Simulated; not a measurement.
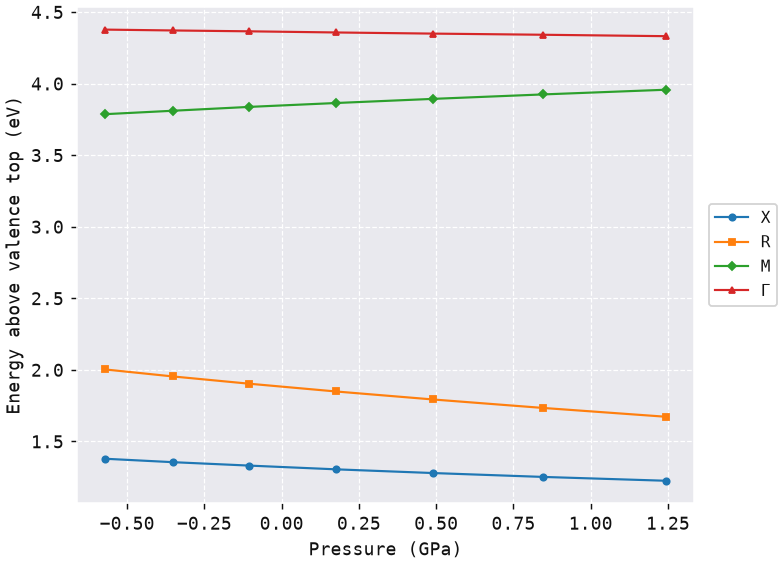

Lowest conduction level at each named k point, counted from the valence-band top at R.

System: CsCl-type CsAu, space group Pm-3m, 2 atoms in the cell. The cell is scaled uniformly. Method: r2SCAN, all-electron LAPW, no spin polarisation, no spin-orbit coupling, 6×6×6 k mesh, Fermi-Dirac smearing of 0.05 eV.

How does each level move from −0.6 GPa to 1.2 GPa?

Answer. X falls by 0.15 eV, R falls by 0.33 eV, M rises by 0.17 eV and Γ falls by 0.05 eV.

Which of these conduction levels is lowest, and does that change?

Answer. The lowest is the one at X, over the whole range, so among these points the gap stays indirect.

What are the pressure coefficients?

Answer. Straight lines through the points have slopes of −85 at X, −182 at R, +94 at M and −25 at Γ (meV per GPa).

The values:
| pressure | X (eV) | R (eV) | M (eV) | Γ (eV) | volume (Å³/atom) |
| --- | --- | --- | --- | --- | --- |
| −0.6 GPa | 1.38 | 2.00 | 3.79 | 4.38 | 40.92 |
| −0.4 GPa | 1.35 | 1.95 | 3.81 | 4.37 | 40.14 |
| −0.1 GPa | 1.33 | 1.90 | 3.84 | 4.37 | 39.37 |
| 0.2 GPa | 1.31 | 1.85 | 3.86 | 4.36 | 38.60 |
| 0.5 GPa | 1.28 | 1.79 | 3.89 | 4.35 | 37.83 |
| 0.8 GPa | 1.25 | 1.73 | 3.92 | 4.34 | 37.06 |
| 1.2 GPa | 1.23 | 1.67 | 3.96 | 4.33 | 36.28 |

Spin-orbit coupling is left out, which matters for Au and Cs. LDA, GGA and most meta-GGA functionals understate gaps.

Timing: 7 timed runs behind this (r2SCAN single point; inputs of 2 atoms) took 9 to 9.5 s of wall time each (median 9.2 s), on one thread of Arm Neoverse V1. Launch command: `dft run input.yaml --threads 1 --pin off --max-ram 3072MiB --backend cpu --events-out ev --progress --plain --runs-dir out`. The hosts were shared, so the times are rough. The program was a development build.
